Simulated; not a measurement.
System: Al (space group P6_3/mmc).

Calculation: plane-wave DFT, no spin polarisation; energies at scaled volumes of the given cell, shape and fractions fixed, counted from the fit's minimum, third-order Birch-Murnaghan fit. All runs: no spin polarisation.

k mesh 11×11×6; occupations Fermi–Dirac; smearing width 0.05 eV; potentials built-in PAW.

Settings that differ: r2SCAN: density cutoff 2000 eV, wave cutoff 500 eV; LDA: density cutoff 1680 eV, wave cutoff 420 eV.

What does the calculation give for the pressure against volume, with one curve for each functional? The cases: r2SCAN; LDA.

The fitted equilibrium volumes, smallest first, are LDA 16.007, r2SCAN 16.104 Å³/atom. The fitted bulk moduli, smallest first, are LDA 81.6, r2SCAN 88.4 GPa. For r2SCAN, the pressure falls from 2.55 GPa at volume 15.67 Å³/atom to −6.70 GPa at 17.67 Å³/atom, and changes sign near 16.11 Å³/atom. For LDA, the pressure falls from 1.82 GPa at volume 15.67 Å³/atom to −6.44 GPa at 17.67 Å³/atom, and changes sign near 16.01 Å³/atom.

r2SCAN:
```json
{"volume (Å³/atom)": "15.67", "pressure (GPa)": "2.55"}
{"volume (Å³/atom)": "16.00", "pressure (GPa)": "0.56"}
{"volume (Å³/atom)": "16.34", "pressure (GPa)": "-1.23"}
{"volume (Å³/atom)": "16.67", "pressure (GPa)": "-2.83"}
{"volume (Å³/atom)": "17.00", "pressure (GPa)": "-4.27"}
{"volume (Å³/atom)": "17.34", "pressure (GPa)": "-5.56"}
{"volume (Å³/atom)": "17.67", "pressure (GPa)": "-6.70"}
```

LDA:
```json
{"volume (Å³/atom)": "15.67", "pressure (GPa)": "1.82"}
{"volume (Å³/atom)": "16.00", "pressure (GPa)": "0.02"}
{"volume (Å³/atom)": "16.34", "pressure (GPa)": "-1.58"}
{"volume (Å³/atom)": "16.67", "pressure (GPa)": "-3.02"}
{"volume (Å³/atom)": "17.00", "pressure (GPa)": "-4.29"}
{"volume (Å³/atom)": "17.34", "pressure (GPa)": "-5.43"}
{"volume (Å³/atom)": "17.67", "pressure (GPa)": "-6.44"}
```

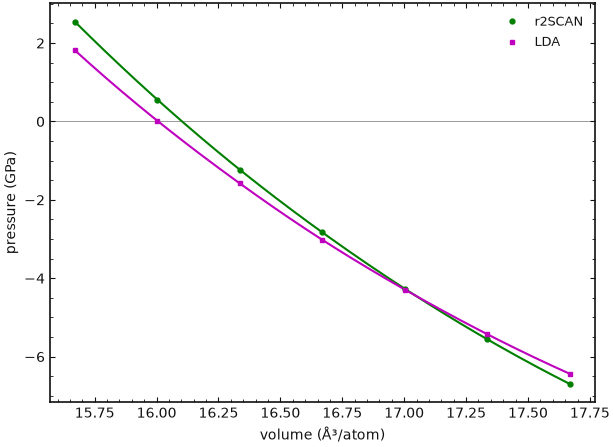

Limits of the calculation: the atomic fractions, and in a volume scan the shape, are frozen while scaling, which makes layered, chain and framework solids too stiff.

Wall time of the runs with 2 atoms in the input: LDA single point (7 runs), 1 to 2 s each; r2SCAN single point (7 runs), 1.9 to 3 s each; LDA equation of state, 10 s; r2SCAN equation of state, 18 s. They ran on one thread of Intel Xeon at 2.3 GHz. Each time covers all that its run computed. The hosts were shared, and the program was a development build.
